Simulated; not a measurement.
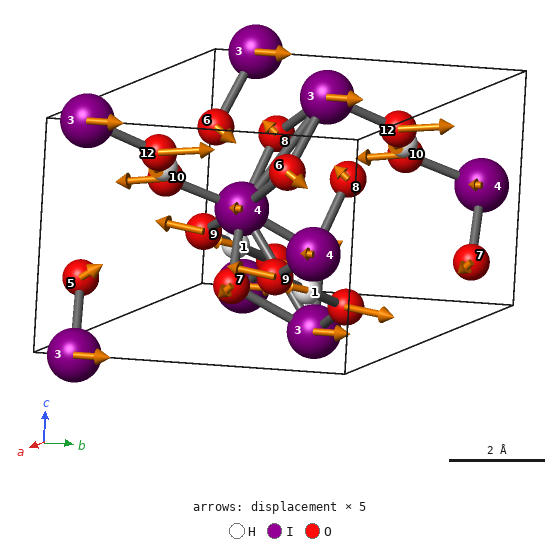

A relaxation of solid HIO4 (built on the database structure type). The starting structure is drawn; orange arrows show the displacements (the part carried along by the change of the cell is left out), 5 times their true length.

A ball-and-stick model of the conventional cell (2 times the calculation's cell), seen slightly off an axis. Lengths and directions refer to the drawn axes.

The calculation used DFT, r2SCAN+rVV10, plane waves, PAW.

The input:
```yaml
crystal:
  lattice:
    - [4.6718256895, -3.5786224772, 0.0173212495]
    - [4.6718256895, 3.5786224772, 0.0173212495]
    - [-0.7506302825, 0.0, 4.9333085897]
  atoms:
    - { symbol: H, position: [0.0261634505, 0.5104340241, 0.2658328798] }
    - { symbol: H, position: [0.4895659759, 0.9738365495, 0.7341671202] }
    - { symbol: I, position: [0.8692773312, 0.1307226688, 0.0] }
    - { symbol: I, position: [0.1224915643, 0.8775084357, 0.5] }
    - { symbol: O, position: [0.8079645526, 0.9619910453, 0.29186435] }
    - { symbol: O, position: [0.0380089547, 0.1920354474, 0.70813565] }
    - { symbol: O, position: [0.1942884634, 0.0281983278, 0.2084787962] }
    - { symbol: O, position: [0.9718016722, 0.8057115366, 0.7915212038] }
    - { symbol: O, position: [0.1821220562, 0.5698424643, 0.3499779311] }
    - { symbol: O, position: [0.4301575357, 0.8178779438, 0.6500220689] }
    - { symbol: O, position: [0.8330860533, 0.4259286099, 0.1581641012] }
    - { symbol: O, position: [0.5740713901, 0.1669139467, 0.8418358988] }
kpoints:
  mp_grid: { grid: [4, 4, 6] }
hamiltonian:
  xc: r2scan
  dispersion: rvv10
scf:
  occupations: { method: fermi_dirac, width: 0.03 }
relax:
  f_tol: 0.01
  cell: {}
  max_steps: 120
```

Command:
```bash
dft run input.yaml --threads 4 --pin off --max-ram 4608MiB --backend cpu --events-out ev --progress --plain --runs-dir out
```

### Which element moves most?

Oxygen: up to 0.25 Å, against 0.17 Å for iodine.

### Describe the change and its energy.

Over 9 accepted moves (12 points after the start) the energy falls by 14.9 meV per atom. The largest force component goes from 0.34 to 0.0033 eV/Å. The pressure goes from −3.11 to 0.03 GPa. The line search rejected the trial steps at points 5, 8 of the run, counted from 0. The SCF was repeated once at an unchanged geometry on a basis and grid sized afresh for the cell, which shifted the energy by 1.2 meV per atom at most. The largest moves relative to the cell, 0.25 Å, are those of O11 and O12. O11 goes roughly along +b. Largest moves by element: O 0.25 Å, I 0.17 Å, H 0.15 Å. The volume changes by −14.6 %, with a 9.344 → 9.178 Å (−1.8 %), b 7.157 → 6.233 Å (−12.9 %), c 4.990 → 4.952 Å (−0.8 %), β 98.4° → 95.4°. Some distances before and after: H1–O11 1.385 → 1.565 Å, H1–O9 1.088 → 1.028 Å, I4–O5 1.986 → 1.958 Å, I4–O7 1.929 → 1.901 Å. Bond angles that change, for instance: H1–O9–I4 115.0° → 109.6°. The space group stays C2 (No. 5). Cost: 5 min on 4 threads of Arm Neoverse V1, with other jobs on the host, peak memory 1.1 GiB.
